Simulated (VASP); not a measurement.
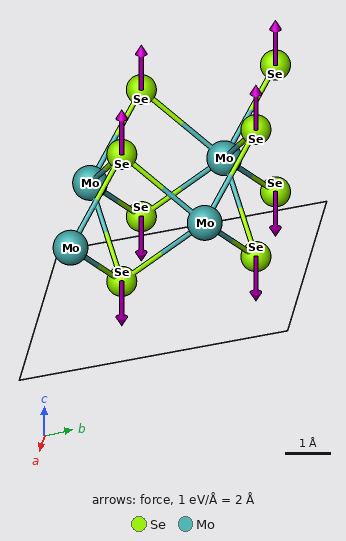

Starting geometry of a slab of composition MoSe$_{2}$ with the computed forces as purple arrows. The picture is a ball-and-stick view of the 2 × 2 repeat of the cell, outlined in the plane, without the vacuum, seen from a free direction.

The run lets cell and atoms move.

Theory: Kohn-Sham DFT of a periodic cell, LDA, VASP PAW LDA potentials, recommended (VASP 6.6.1).

Input
```
PREC = Accurate
ENCUT = 600
EDIFF = 1E-6
ISMEAR = 0
SIGMA = 0.03
LREAL = F
LASPH = T
NELM = 80
ALGO = Normal
ISIF = 3
LWAVE = F
LCHARG = F
IBRION = 2
NSW = 90
EDIFFG = -0.01
LATTICE_CONSTRAINTS = .TRUE. .TRUE. .FALSE.
KPAR = 4
```

Launched with:
```bash
cat potpaw_LDA.64/Se/POTCAR potpaw_LDA.64/Mo_sv/POTCAR > POTCAR
mpirun -np 4 vasp_std > vasp.out
```

Question: Is this structure relaxed? If not, where do the atoms go?

Answer: It isn't relaxed: the largest force vector, on Se atoms, is 0.58 eV/Å. The atoms end up moving mostly along the starting forces (cosine between the two patterns 1.00). After 4 geometry steps the energy has fallen by 30.9 meV per cell of the calculation. Largest force component: 0.58 eV/Å at the start, 0.00056 eV/Å at the end. The largest moves, 0.047 Å, are those of Se atoms. Mo stays in place. In the plane the drawn cell goes a 6.576 → 6.495 Å (−1.2 %), b 6.576 → 6.495 Å (−1.2 %). Some distances before and after: Mo–Se 2.491 → 2.504 Å. Bond angles that change, for instance: Se–Mo–Se 80.7° → 83.0°.

The LDA cell relaxation behind this (3 atoms in its input) took 8.9 min of wall time on 4 MPI ranks of Intel Xeon Platinum 8175M (Skylake/Cascade Lake). The host was shared with other jobs, which can slow a run.
